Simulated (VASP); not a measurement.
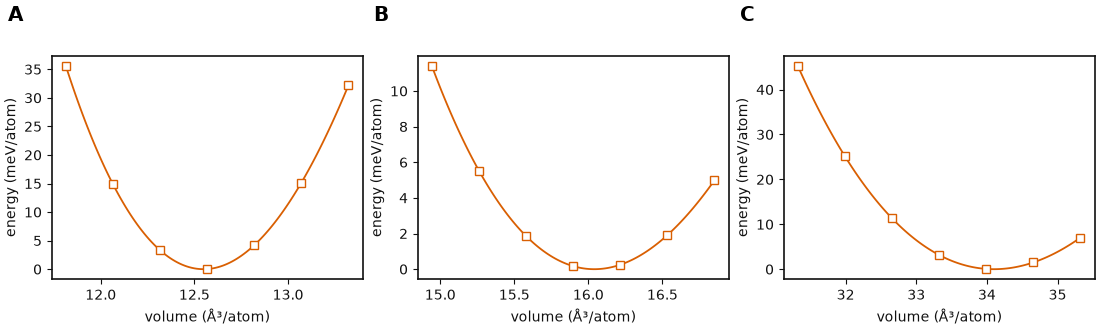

Each panel shows the energy against volume for one of these solids: HfC, Fm-3m (No. 225); LaTe, Fm-3m (No. 225); LiAg, Pm-3m (No. 221).

How it was computed, with VASP 6.6.1: plane-wave DFT, no spin polarisation; energies at scaled volumes of the given cell, shape and fractions fixed, counted from the fit's minimum, third-order Birch-Murnaghan fit. Level: PBE.

Question: Match the panels to the solids.

Answer: A is HfC (energy from 0.02 meV/atom to 35.53 meV/atom, V0 12.55 Å³/atom, B0 239 GPa); B is LiAg (energy from 0.17 meV/atom to 11.38 meV/atom, V0 16.04 Å³/atom, B0 42.7 GPa); C is LaTe (energy from 0.06 meV/atom to 45.21 meV/atom, V0 34.1 Å³/atom, B0 54.8 GPa).

Timing: 24 timed runs behind this (inputs of 2 atoms) took 7.6 s to 1.9 min of wall time each (median 13 s), on one MPI rank of various AMD EPYC and Intel Xeon processors. The hosts were shared with other jobs, which can slow a run.
